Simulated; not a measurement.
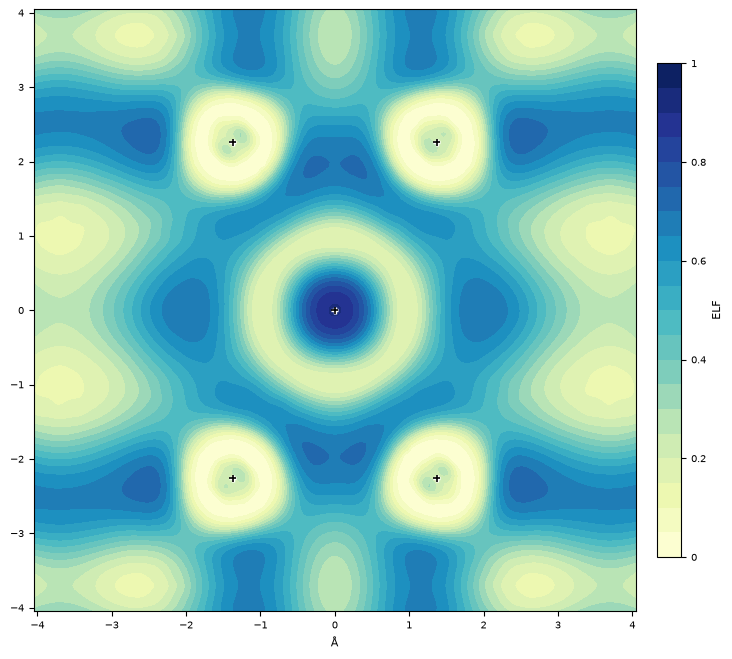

The electron localisation function on a plane through atoms (crosses mark nuclei in the plane).

The calculation used DFT PBE, scalar-relativistic, plane waves, PAW.

Candidates:
A. MnAl12, a = 7.40 Å, b = 7.40 Å, c = 7.40 Å, α = 90.00°, β = 90.00°, γ = 90.00°. Space group Im-3; a structure from a database of computed crystals, not necessarily the ambient phase; changed on purpose from its base cell (volume × 0.97, shape and atoms relaxed); computed pressure about 3 GPa in this cell; computed without spin polarisation.
B. MgO, a = 5.21 Å, b = 4.25 Å, c = 5.21 Å, α = 114.09°, β = 99.59°, γ = 65.91°. Space group Fm-3m; a generated structure, not necessarily the stable one.
C. HgTe, a = 6.65 Å, b = 6.65 Å, c = 6.65 Å, α = 90.00°, β = 90.00°, γ = 90.00°. Space group F-43m.

Which system is this?

Answer. Candidate A: MnAl12 on the (010) plane of the conventional cell, which holds Mn and Al. Mn–Al (2.64 Å): the ELF is about 0.45 at the midpoint. Al–Al (2.74 Å): the ELF peaks at about 0.65 between the atoms.

Run times: 3 timed runs behind this (inputs of 2 to 13 atoms) took 23 to 57 s of wall time each, on 1 to 4 threads of various Intel Xeon processors. The hosts were shared with other jobs. The program was a development build.
